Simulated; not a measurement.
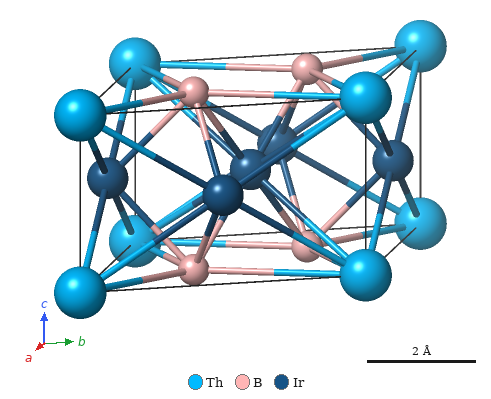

Structure drawing (ball-and-stick), viewed slightly off an axis. The conventional unit cell is outlined; an atom on or near a face, edge or corner is repeated at each equivalent position.

The cell is given by a = 5.650 Å, b = 5.650 Å, c = 3.361 Å, α = 90.00°, β = 90.00°, γ = 120.00°.

Determine the stoichiometry.

Answer. ThB2Ir3. The cell holds 1 Th, 2 B, 3 Ir, counting shared atoms by their share.

Identify the space group.

Answer. P6/mmm (No. 191), with Th on 1a, B on 2c and Ir on 3g.

To which structure type does it belong?

Answer. CeCo₃B₂ type.

Describe the bonded network.

Answer. The bonds build a three-dimensional framework.

It goes back to a structure as deposited in the Crystallography Open Database. It was relaxed at fixed volume with DFT PBE, scalar-relativistic, plane waves, PAW.

At this level of theory the cell isn't at rest (stretched, at -20 GPa), so its distances can differ from those at equilibrium, the more so the softer the solid.

The PBE fixed-volume relaxation behind this (6 atoms in its input) needed 7.3 s (wall time) on 4 threads of Arm Neoverse V2, with a peak memory of 0.52 GiB. The host was shared with other jobs. The program was a development build.
